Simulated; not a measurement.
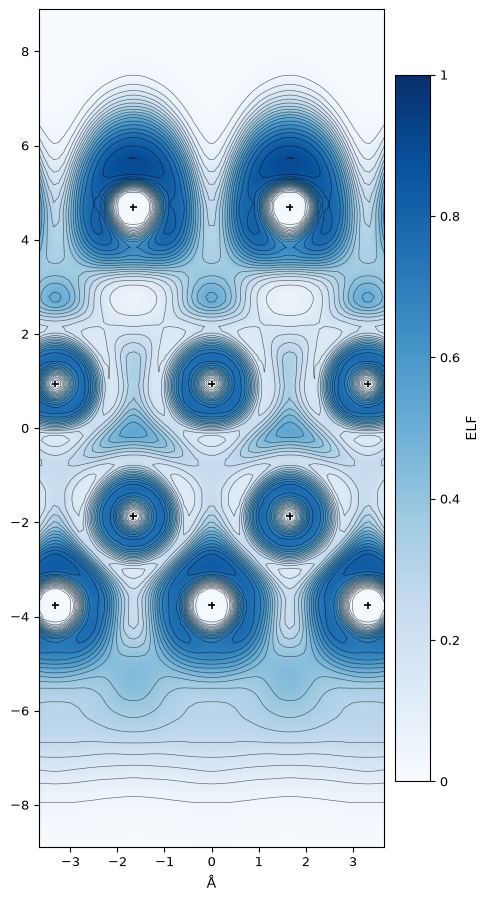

The electron localisation function on a plane through atoms (crosses mark nuclei in the plane).

These are results of an electronic-structure code, DFT PBEsol, scalar-relativistic, plane waves, PAW, not measurements.

Candidates:
A. NbP (slab), a = 3.32 Å, b = 3.32 Å, c = 26.40 Å, α = 90.00°, β = 90.00°, γ = 90.00°. Relaxed with some atoms or directions held in place (force components of up to 0.9 eV/Å remain).
B. BiTe, a = 4.99 Å, b = 4.99 Å, c = 10.25 Å, α = 90.00°, β = 90.00°, γ = 120.00°. Space group R-3m; a structure from a database of computed crystals, not necessarily the ambient phase; changed on purpose from its base cell (strain +0.030 along x and y, +0.030 along z, atoms carried along); computed pressure about −6 GPa in this cell; computed without spin polarisation.
C. CoO, a = 3.02 Å, b = 3.02 Å, c = 4.21 Å, α = 90.00°, β = 90.00°, γ = 90.00°. Space group I4/mmm; computed pressure about −9 GPa in this cell; spin-polarised.

### Which candidate gave the map?

Candidate A: NbP on the (100) plane of the calculation cell, a cut from vacuum to vacuum, which holds P and Nb. Nb–P (2.52 Å): the ELF peaks at about 0.80 in the valence shell of P, 0.8 Å from its nucleus, and is about 0.35 at the midpoint.

Wall times: PBEsol single point (2 runs, 2 atoms), 25 to 40 s each on one thread; PBEsol relaxation (8 atoms), 73 s on 2 threads. They ran on various Intel Xeon processors. Each time covers all that its run computed. The hosts were shared with other jobs. The program was a development build.
